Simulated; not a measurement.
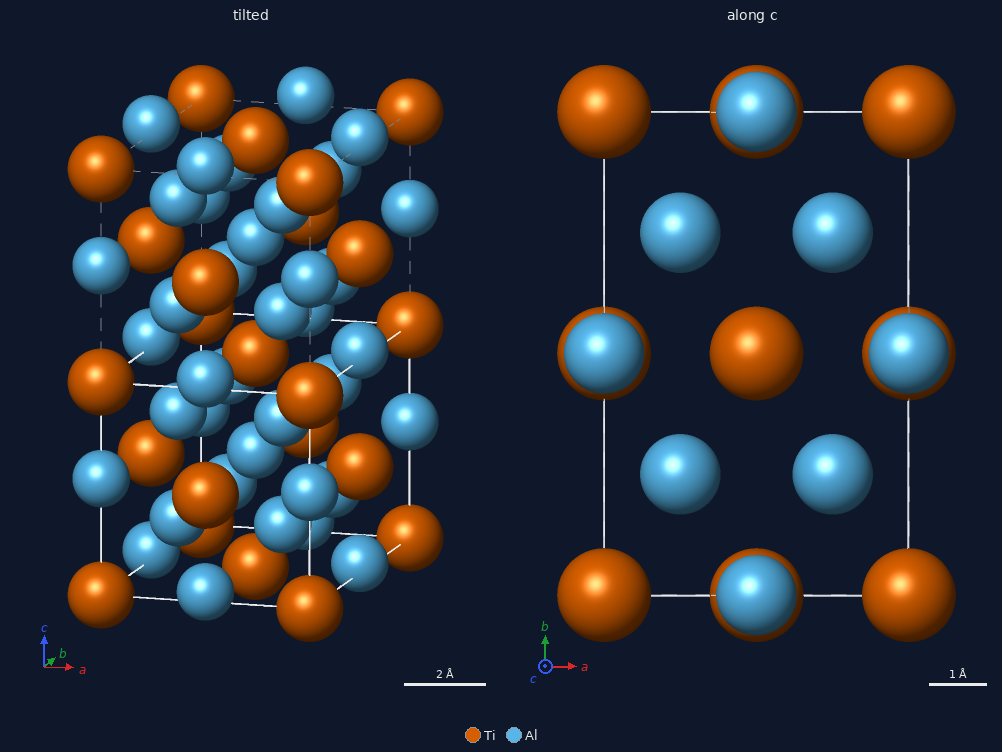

A spheres-only picture of a crystal structure, seen slightly off an axis and along the c axis. The solid box is one conventional unit cell, and 1×1×2 cells are shown.

TiAl$_{3}$, space group Fmm2 (No. 42), a = 5.40 Å, b = 8.55 Å, c = 5.40 Å, α = 90.00°, β = 90.00°, γ = 90.00°.

Computational set-up: DFT PBEsol, scalar-relativistic, plane waves, PAW, a cutoff energy of 420 eV, k-points about 0.13 Å⁻¹ apart, Gaussian smearing of 0.15 eV, no spin polarisation.

Question: What is the electronic character?

Answer: No gap: in this calculation bands cross the Fermi level.

Question: Would the cell expand or shrink if it could?

Answer: The computed pressure is 2.0 GPa (compressed: it would expand). The stress isn't hydrostatic: its largest component is 2.5 GPa in size.

Origin of the cell: a structure listed in the Materials Project. The cell was then strained or its atoms displaced on purpose. The program was used for an electronic-structure calculation on it.

At this level of theory the cell isn't at rest (force components up to 1.9 eV/Å), so its distances can differ from those at equilibrium, the more so the softer the solid.

Run time: the PBEsol single point behind this (4 atoms in its input) took 44 s (wall time) on one thread of Intel Xeon 6975P-C (Granite Rapids), with a peak memory of 1.2 GiB. Command: `dft run input.yaml --threads 1 --pin off --max-ram 2560MiB --backend cpu --events-out ev --progress --plain --runs-dir out`. The host was shared with other jobs. The program was a development build.
